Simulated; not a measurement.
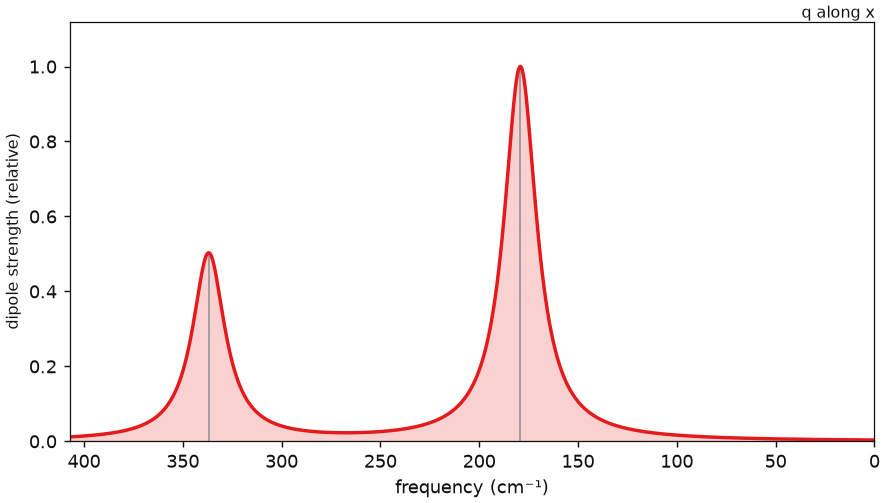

**Figure.** Polar optical modes, transverse and longitudinal, approaching the zone centre along x for LiBr, space group Fm-3m (No. 225). Lines are broadened by Lorentzians of 20 cm⁻¹ full width; the spectrum is scaled to its strongest line.

The transverse (TO, twofold) lines lie at 179.2 and the longitudinal (LO) ones at 336.9 cm⁻¹, the same along x, y and z by the cubic symmetry.

Computed with an electronic-structure code: optical phonons of an insulator on the approach to the zone centre along x, y and z with the field of polar modes, imaginary frequencies are negative; plane waves with PAW datasets. Level: PBEsol, no spin polarisation.

```json
{"setting": "wave cutoff", "value": "420 eV"}
{"setting": "k mesh", "value": "8×8×8"}
{"setting": "occupations", "value": "fixed"}
{"setting": "pressure", "value": "0 GPa"}
```

Starting cell:
```cif
data_structure
_symmetry_space_group_name_H-M 'P 1'
_symmetry_Int_Tables_number 1
_cell_length_a 3.8262
_cell_length_b 3.8262
_cell_length_c 3.8262
_cell_angle_alpha 60.000
_cell_angle_beta 60.000
_cell_angle_gamma 60.000
_cell_volume 39.61
loop_
_atom_site_label
_atom_site_type_symbol
_atom_site_fract_x
_atom_site_fract_y
_atom_site_fract_z
_atom_site_occupancy
Li1 Li 0.00000 0.00000 0.00000 1
Br1 Br 0.50000 0.50000 0.50000 1
```

The PBEsol phonon run behind this needed 52 s of wall time on one thread (processor not recorded). The command was `dft run input.yaml --threads 1 --pin off --max-ram 1228MiB --backend cpu --events-out ev --progress --plain --runs-dir out`. The program was a development build.
